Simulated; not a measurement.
**KCu4Se3: density, localisation and related maps**

```xyz
8
Lattice="4.0188 0.0000 0.0000 0.0000 4.0188 0.0000 0.0000 0.0000 9.7200" Properties=species:S:1:pos:R:3 pbc="T T T"
K     2.0094    2.0094    4.8600
Cu    0.0000    2.0094    1.5694
Cu    2.0094    0.0000    1.5694
Cu    0.0000    2.0094    8.1506
Cu    2.0094    0.0000    8.1506
Se    2.0094    2.0094    0.0000
Se    0.0000    0.0000    2.9266
Se    0.0000    0.0000    6.7934
```

Space group P4/mmm; computed without spin polarisation.

Level of theory: DFT PBE, scalar-relativistic, plane waves, PAW.

Core electrons are frozen (PAW), and the valence fields are smoothed inside the atomic spheres.

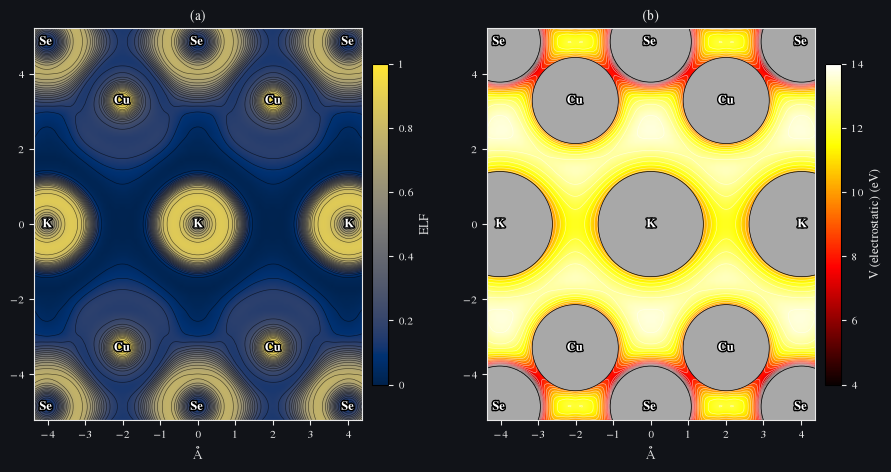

Figure 1. (a) electron localisation function; (b) electrostatic potential energy of an electron on the (100) plane of the conventional cell. Grey discs cover the atomic cores in the potential map.

What does the map show?

Atoms in the plane: K, Cu and Se. Cu–Se (2.55 Å): the ELF is about 0.40 at the midpoint. The features right at K and Cu lie inside the PAW spheres, where the map follows smoothed inner orbitals and isn't to be read closely. Outside the cores the potential energy rises away from the atoms and is highest about 2.1 Å from the nearest atoms; its zero is arbitrary.

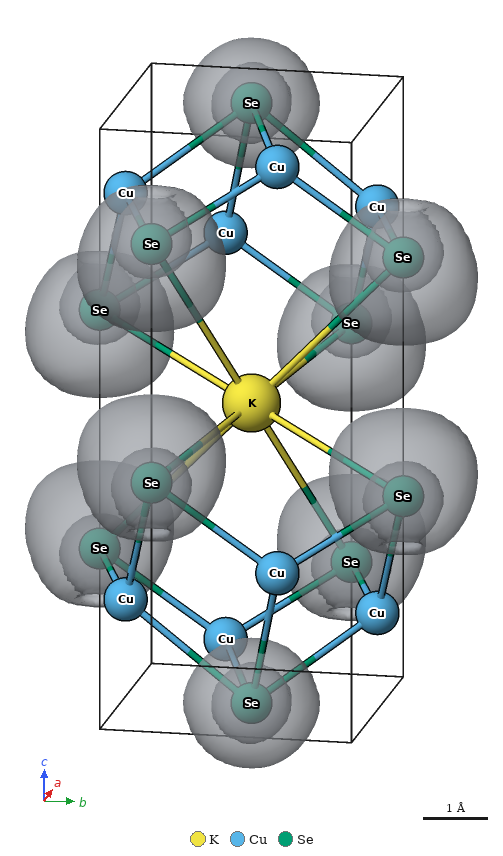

Figure 2. Isosurface of the ELF at 0.7 (grey), seen at an oblique angle. Core shells and regions of very low density are left out. Sticks mark near contacts.

Describe the localisation domains.

The surface consists of three regions wrapped around Se (the valence shell of each), counted in one cell of 8 atoms. Regions shared between cells count once. Profiles from the grid: Cu–Se (2.42 Å): the ELF is about 0.45 at the midpoint. K–Se (3.44 Å): the ELF is about 0.10 at the midpoint: no localised pair shows between them.

Does the calculation make it a metal, or give it a gap?

It has no gap at the Fermi level in this calculation; for some compounds with open d or f shells that is a failure of the functional, or of the magnetic order tried, and not a property.

Timing: the PBE single point behind this (8 atoms in its input) took 34 s of wall time on 2 threads of Arm Neoverse V1, with a peak memory of 0.81 GiB. Command: `dft run input.yaml --threads 2 --pin off --max-ram 5120MiB --backend cpu --events-out ev --progress --plain --runs-dir out`. The host was shared, so the time is rough. The program was a development build.
